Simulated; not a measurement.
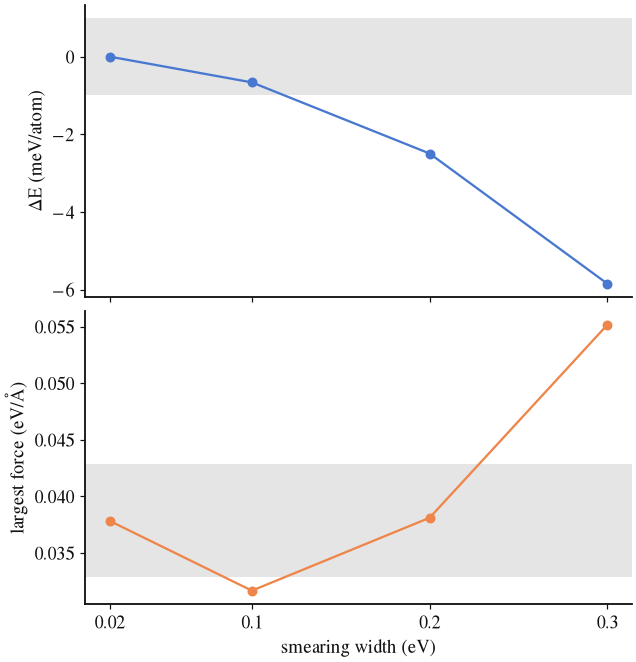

Scan of the smearing width.
Al3Ru2 (I4/mmm, 5 atoms in the cell); the program, DFT PBEsol, scalar-relativistic, plane waves, PAW; cutoff 420 eV, 16×16×16 k-mesh, Gaussian smearing.
ΔE is the free energy less its value at the smallest setting, 0.02 eV.
Dashed lines or grey bands mark the tolerance: 1 meV/atom and 0.005 eV/Å.

What is enough for the free energy to 1 meV/atom?

Answer. The free energy is within 1 meV/atom of the smallest setting's value from 0.1 eV down. It is off by −5.8 meV/atom at 0.3 eV and −2.5 meV/atom at 0.2 eV. The free energy falls with the width because it holds the −TS term of the fractional occupations.

And the largest force, to 0.005 eV/Å?

Answer. The largest force at the last setting but one, 0.1 eV, is still more than 0.005 eV/Å from the smallest setting's value, so the scan doesn't show it converged. The closer agreement at 0.2 eV is by chance. It is 0.055 eV/Å at 0.3 eV, 0.038 eV/Å at 0.2 eV, 0.032 eV/Å at 0.1 eV and 0.038 eV/Å at 0.02 eV.

Time and hardware: 4 timed runs behind this (PBEsol single point; inputs of 5 atoms) needed 37 to 51 s of wall time each, on one thread of AMD EPYC (Zen 3) or Arm Neoverse V1. The hosts were shared, and the program was a development build.
